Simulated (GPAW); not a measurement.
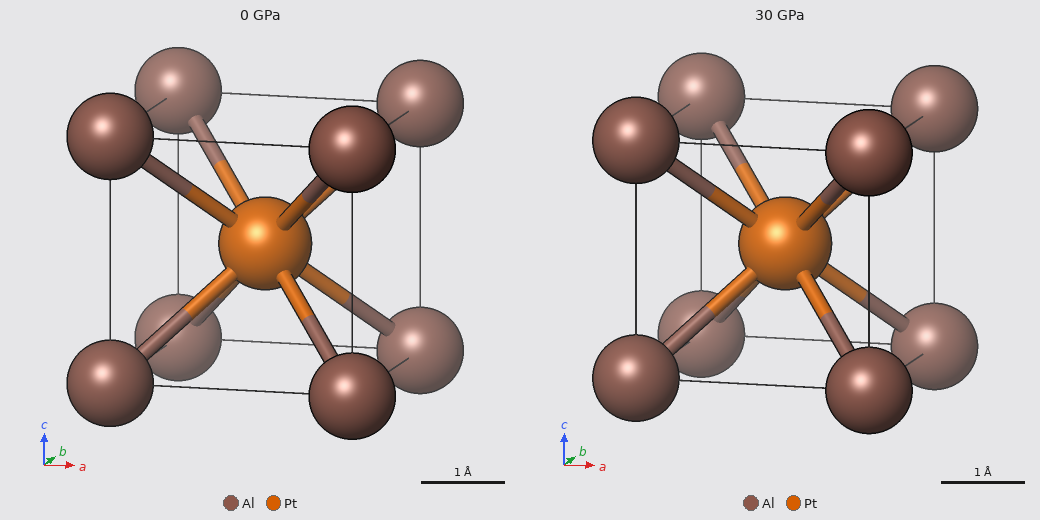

AlPt, caesium chloride (CsCl, B2) type, space group Pm-3m (No. 221), relaxed (cell and atoms) under a series of hydrostatic pressures; the conventional cell is drawn at the lowest and the highest, to one scale (sticks follow a distance rule). The start was a structure listed in the Materials Project. Other forms of this composition are known.

Alike in all runs: GPAW 26.7.0; functional PBEsol; potentials PAW data sets generated in the run's folder for this functional; cutoff 600 eV; k mesh 9 × 9 × 9 on the run's cell of 2 atoms; occupations fermi-dirac, width 0.05 eV; no spin polarisation; no spin-orbit coupling.

| pressure (GPa) | volume (Å³/atom) | a (Å) |
| --- | --- | --- |
| 0.1 | 14.361 | 3.062 |
| 2.0 | ? | ? |
| 5.0 | 14.038 | 3.039 |
| 9.9 | 13.744 | 3.018 |
| 19.8 | 13.245 | 2.981 |
| 30.0 | 12.819 | 2.949 |

> What equation of state do the given rows imply, and what volume does it predict for the missing row?

The fit gives V0 = 14.37 Å³/atom, B0 = 201 GPa and B0′ = 4.6, which puts the volume at 2.0 GPa at 14.23 Å³/atom. The run gave volume 14.232 Å³/atom; a 3.053 Å.

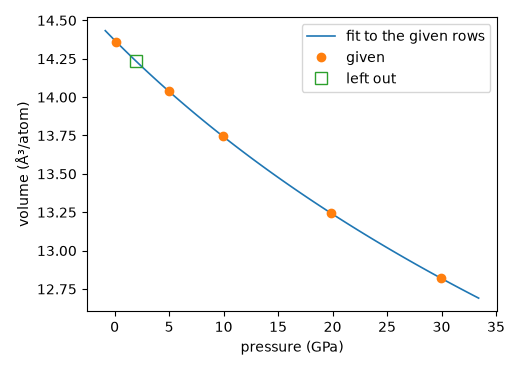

Volume against pressure, with the fit. The structure was kept in its own symmetry, so a change to another phase within this range wouldn't be seen.

Caveat: the grids may change between steps; spin-orbit coupling is left out, which matters for Pt, if less for volumes and forces than for levels.

Run times: 6 timed runs behind this (PBEsol cell relaxation; inputs of 2 atoms) took 23 to 39 s of wall time each (median 30 s), on one thread of Intel Xeon 6975P-C (Granite Rapids). The hosts were shared with other jobs.
